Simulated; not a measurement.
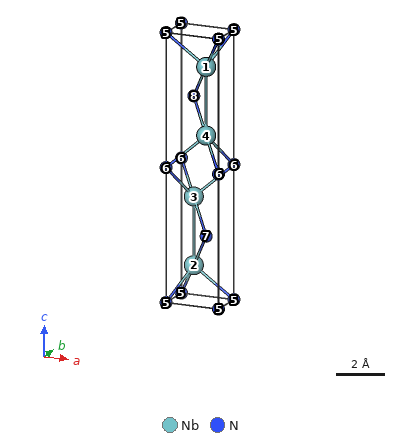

**Figure 1.** The structure (ball-and-stick view of the cell of the calculation, seen slightly off an axis; atoms are numbered from 1 in the order of the input). Near neighbours in the crystal (not all of them lie inside the picture): Nb has 6 N at 2.23 to 2.26 Å and 7 Nb at 2.91 to 2.99 Å; N has 6 Nb at 2.23 to 2.26 Å.

## Single-point calculation of NbN

The run: single-point calculation of NbN (8 atoms in the cell). Method and program: DFT PBE, scalar-relativistic, plane waves, PAW, no spin polarisation.

The structure derives from a Materials Project entry. Figures and captions count atoms from 1; the log counts them from 0 in places.

## The input
```yaml
crystal:
  lattice:
    - [2.9907481107, 0.0, 0.0]
    - [-1.4953740554, 2.5900638402, 0.0]
    - [0.0, 0.0, 11.461405]
  atoms:
    - { symbol: Nb, position: [0.66666667, 0.33333333, 0.877151] }
    - { symbol: Nb, position: [0.33333333, 0.66666667, 0.122849] }
    - { symbol: Nb, position: [0.33333333, 0.66666667, 0.377151] }
    - { symbol: Nb, position: [0.66666667, 0.33333333, 0.622849] }
    - { symbol: "N", position: [0.0, 0.0, 0.0] }
    - { symbol: "N", position: [0.0, 0.0, 0.5] }
    - { symbol: "N", position: [0.66666667, 0.33333333, 0.25] }
    - { symbol: "N", position: [0.33333333, 0.66666667, 0.75] }
basis:
  ecutwfc: 420
kpoints:
  mp_grid: { grid: [9, 9, 2] }
hamiltonian:
  xc: pbe
scf:
  occupations: { method: gaussian, width: 0.1 }
output:
  forces: true
  stress: true
  eigenvalues: true
```

Run on 2 threads of Arm Neoverse N1, 54 GiB of memory available, shared host.

Launched with:
```bash
dft run input.yaml --threads 2 --pin off --max-ram 5120MiB --backend cpu --events-out ev --progress --plain --runs-dir out
```

## The program's output
```
Engine: dft, aarch64-unknown-linux-gnu
Pseudopotentials: kind: paw
Pseudopotential: Nb, paw, valence charge 13, recommended cutoff 420 eV (normal), Nb.paw
Pseudopotential: N, paw, valence charge 5, recommended cutoff 420 eV (normal), N.paw
Functional definition: PBE
  parameter kappa = 0.804
  parameter beta = 0.06672455060314922
  exchange = pbe_x(kappa = kappa, mu = beta*pi^2/3)
  correlation = pbe_c(beta = beta)
Crystal: 8 atoms, lattice volume = 88.783 Å³
Basis set: ecut = 420 eV, 1683 PW (Γ), exchange–correlation on 40×40×160 points (8 copies of the dense FFT grid, shifted against one another)
Bands: 44, of which v1, the nominal top of the filled ones, is band 36 counted from 1 (35 counted from 0)
Symmetry: 24 space group operations
Space group: P63/mmc (ITA 194), of the structure as read, at distance tolerance 4.5e-5 Å
k-points: 24 of 162
Non-local potential: Nb, projectors of the file, l = 0: 3, l = 1: 2, l = 2: 2, l = 3: 1
Non-local potential: N, projectors of the file, l = 0: 2, l = 1: 2, l = 2: 1
PAW form: soft (Blöchl's): semilocal exchange-correlation on the pseudo side does not see the compensation charge
PAW one-centre angular grid: Nb, 590 points (default); XC on 64 Gauss nodes
PAW one-centre angular grid: N, 110 points (default); XC on 64 Gauss nodes
Initial density: superposition of atomic densities (neutral atoms: chi_scale 0, normalization atom), corrected by the library's trained network
Initial wavefunctions: pseudopotential atomic-orbital guess
Functional: x = pbe(κ = 0.804, μ = 0.2195149727645171), c = pbe(β = 0.06672455060314922)
SCF iter   1: F=—  HF=-19752.723384 eV  |F-HF|=—  |Δ(HF+E_count)|=         —  Δρ=8.19e-3  dr2=5.80e-2  ethr=1.77e-3  ⟨swp⟩=4.5  Hψ=4020  notcnv=0
preconditioner: auto → Kerker (q_TF=auto, 2.635 Å⁻¹)  [metal: Δε(μ)=0.070 eV  Ē_g=8.449 eV  σ=0.100 eV  W_gap=0.35  n_scr=26 (ndim 8)  ℏωp=24.9 eV  f_vac=0.000  D(μ)=4.39/eV (n_scr^D=52)]
SCF iter   2: F=—  HF=-19752.714163 eV  |F-HF|=—  |Δ(HF+E_count)|=   9.22e-3  Δρ=3.96e-3  dr2=1.27e-2  ethr=8.06e-5  ⟨swp⟩=1.2  Hψ=1256  notcnv=0
SCF iter   3: F=—  HF=-19752.712504 eV  |F-HF|=—  |Δ(HF+E_count)|=   1.66e-3  Δρ=1.00e-3  dr2=9.72e-4  ethr=1.77e-5  ⟨swp⟩=2.3  Hψ=1452  notcnv=0
SCF iter   4: F=—  HF=-19752.712402 eV  |F-HF|=—  |Δ(HF+E_count)|=   1.02e-4  Δρ=2.13e-4  dr2=4.25e-5  ethr=1.35e-6  ⟨swp⟩=2.1  Hψ=1307  notcnv=0
SCF iter   5: F=—  HF=-19752.712435 eV  |F-HF|=—  |Δ(HF+E_count)|=   3.26e-5  Δρ=6.78e-5  dr2=3.60e-6  ethr=5.91e-8  ⟨swp⟩=2.0  Hψ=1440  notcnv=0
SCF iter   6: F=—  HF=-19752.712435 eV  |F-HF|=—  |Δ(HF+E_count)|=   1.03e-7  Δρ=1.62e-5  dr2=1.85e-7  ethr=5.01e-9  ⟨swp⟩=2.0  Hψ=1470  notcnv=0
SCF iter   7: F=-19752.712435 eV  HF=-19752.712435 eV  |F-HF|=2.26e-9  |Δ(HF+E_count)|=   6.39e-8  Δρ=2.80e-6  dr2=4.77e-9  ethr=1.39e-10  ⟨swp⟩=9.0  Hψ=3962  notcnv=0
SCF 1 converged in 7 iterations: F = -19752.712435 eV  dr2 = 4.77e-9
  greatest PAW one-centre occupation: 0.998 electrons in one spin orbital (limit 2), on the Nb atom at site 3 (counted from 0), in its partial waves of l = 0
```

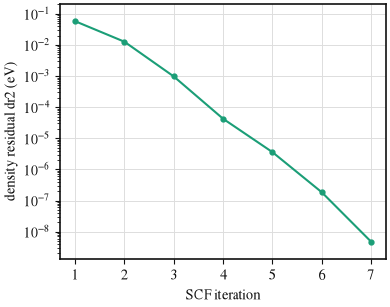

**Figure 2.** Convergence of the self-consistent field: density residual dr2 against the SCF iteration. The residual falls at every step.

```
SCF converged after 7 iterations
Free energy (F): -19752.712435 eV
Harris-Foulkes:  -19752.712435 eV  (|F-HF|=2.26e-9)
Internal energy: -19752.690021 eV  (E = F + TS)
E sigma→0 (E₀):  -19752.701228 eV
Entropy (-TS):   -0.022414 eV (-2.802 meV/atom)
Fermi energy:    18.951776 eV
--- Per-component energies (eV) ---
  E_band       = -108.430654
  E_kinetic    = 2102.640343
  E_local      = -3040.897842  (includes V_loc(G=0)·N_el)
  E_nonlocal   = 654.739510
  E_hartree    = 919.430861
  E_xc         = -945.588136
  E_vxc        = -1161.929014  (∫ρ·V_xc dr)
  E_paw        = -12799.400369  (= ΣΔE_a)
  E_vpaw       = -501.846847  (= ΣTr[D̂ρ^β])
  E_aug_tail   = 0.000370  (compensation charges beyond the density's cutoff)
  E_ewald      = -6643.614758
  E_smearing   = -0.022414  (= −TS)
  E_closure    = -0.000000  (closes the sum)
  Σ components = -19752.712435   (vs F -19752.712435, Δ=0.00e0)
--- Forces (eV/Å), atoms counted from 1 ---
  atom   1  Nb     0.00000000     0.00000000     0.14016928
  atom   2  Nb    -0.00000000    -0.00000000    -0.14016928
  atom   3  Nb    -0.00000000    -0.00000000     0.14016928
  atom   4  Nb     0.00000000     0.00000000    -0.14016928
  atom   5  N      0.00000000    -0.00000000     0.00000000
  atom   6  N      0.00000000     0.00000000     0.00000000
  atom   7  N     -0.00000000    -0.00000000     0.00000000
  atom   8  N      0.00000000     0.00000000     0.00000000
  max |Σ_I F_I| component: 1.57e-16 eV/Å
--- Stress (GPa, compression-positive) ---
       -4.660394       0.000000       0.000000
       -0.000000      -4.660394       0.000000
        0.000000       0.000000      -7.515563
  P = ⅓ Tr σ = -5.6121 GPa (-56.121 kbar)
--- Band table (eV; the first three rows and the last of 24) ---
  k-point 0: bands = ["-36.8810", "-36.8480", "-36.8343", "-36.8009", "-13.4836", "-13.1354", "-13.0187", "-12.6410", "-12.4886", "-12.4886", "-12.4725", "-12.4725", "-12.4468", "-12.4468", "-12.4306", "-12.4306", "2.2142", "2.9875", "3.3442", "4.2701", "10.8839", "12.3358", "12.9514", "13.7837", "13.7837", "14.5301", "14.5301", "15.0455", "15.0455", "15.6389", "15.7884", "16.8199", "16.8199", "18.1562", "18.1752", "18.1752", "18.6435", "18.6435", "18.9530", "19.5465", "19.5465", "19.9876", "19.9876", "20.5198"]
  k-point 1: bands = ["-36.8698", "-36.8698", "-36.8123", "-36.8123", "-13.3701", "-13.3701", "-12.7693", "-12.7693", "-12.4820", "-12.4820", "-12.4820", "-12.4820", "-12.4372", "-12.4372", "-12.4372", "-12.4372", "2.4730", "2.4730", "3.9315", "3.9315", "11.3759", "11.3759", "14.0228", "14.0228", "14.0228", "14.0228", "14.2095", "14.2095", "15.9296", "15.9296", "15.9296", "15.9296", "17.0797", "17.0797", "18.6677", "18.6677", "18.6677", "18.6677", "19.5756", "19.5756", "19.5756", "19.5756", "20.0696", "20.0696"]
  k-point 2: bands = ["-36.8644", "-36.8332", "-36.8181", "-36.7865", "-13.4449", "-13.1185", "-12.9916", "-12.6343", "-12.6154", "-12.5971", "-12.5636", "-12.5441", "-12.5201", "-12.4951", "-12.4773", "-12.4520", "2.4350", "3.0805", "3.4362", "4.1552", "11.2360", "12.3755", "12.7985", "13.7159", "13.8675", "14.4183", "14.5506", "14.7090", "15.0548", "15.0801", "15.4651", "16.1696", "16.3531", "18.1735", "18.2175", "18.5364", "18.7728", "19.0785", "19.1618", "19.5002", "19.7097", "19.7668", "19.8313", "20.9038"]
  k-point 23: bands = ["-36.7113", "-36.7113", "-36.6682", "-36.6682", "-13.2260", "-13.2260", "-13.2062", "-13.2062", "-13.1496", "-13.1496", "-13.0944", "-13.0944", "-12.9717", "-12.9717", "-12.6036", "-12.6036", "3.6934", "3.6934", "4.1083", "4.1083", "12.1907", "12.1907", "12.3937", "12.3937", "12.7321", "12.7321", "13.3201", "13.3201", "13.4666", "13.4666", "14.5853", "14.5853", "18.6109", "18.6109", "19.2104", "19.2104", "20.3176", "20.3176", "20.4172", "20.4172", "20.6093", "20.6093", "21.7371", "21.7371"]
```

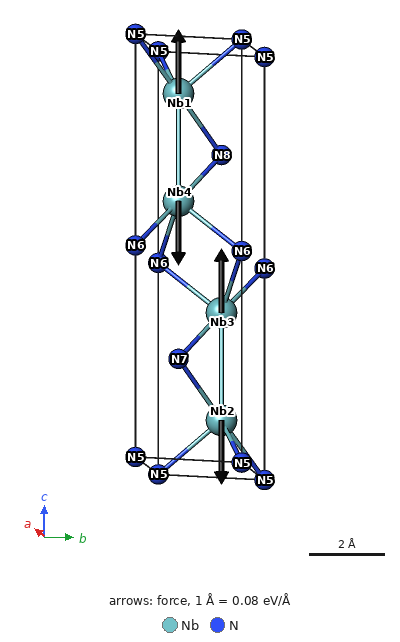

**Figure 3.** Forces on the atoms as black arrows (ball-and-stick view of the cell of the calculation, seen at an oblique angle; atoms are numbered from 1 in the order of the input). The largest act on all 4 Nb atoms (0.14 eV/Å). The geometry is not a stationary point of this energy.

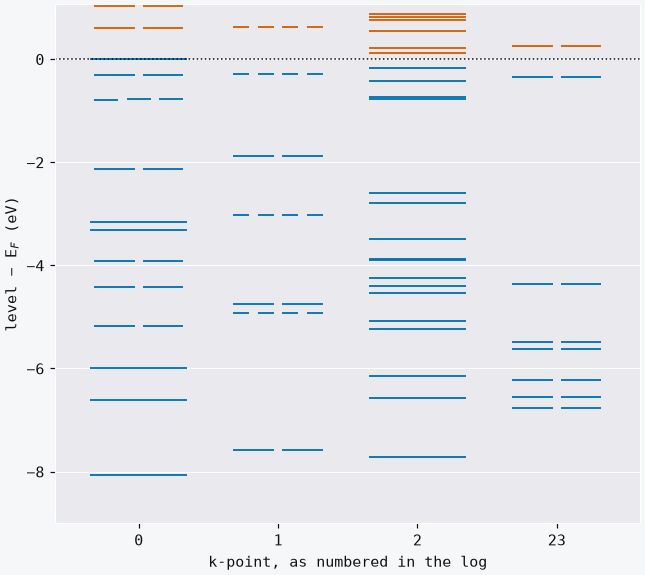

**Figure 4.** Kohn–Sham levels near the Fermi level (dotted) at the few k-points that the log prints; levels within 0.02 eV of each other stand side by side. The system is metallic on the full mesh.

## Summary

- outcome: converged
- space group (tolerance 0.01 Å): P6₃/mmc (194)
- electrons treated: 72
- free energy: −19752.7124 eV
- Fermi energy: 18.952 eV
- gap on the k-point mesh: none (metallic)
- pressure: −5.61 GPa
- largest force (length of the vector): 0.140 eV/Å
- wall time: 5.2 s (CPU time 9.9 s)
- peak memory: 0.38 GiB

The cell is under a tension of 5.6 GPa at this level, so it is not at its equilibrium volume.
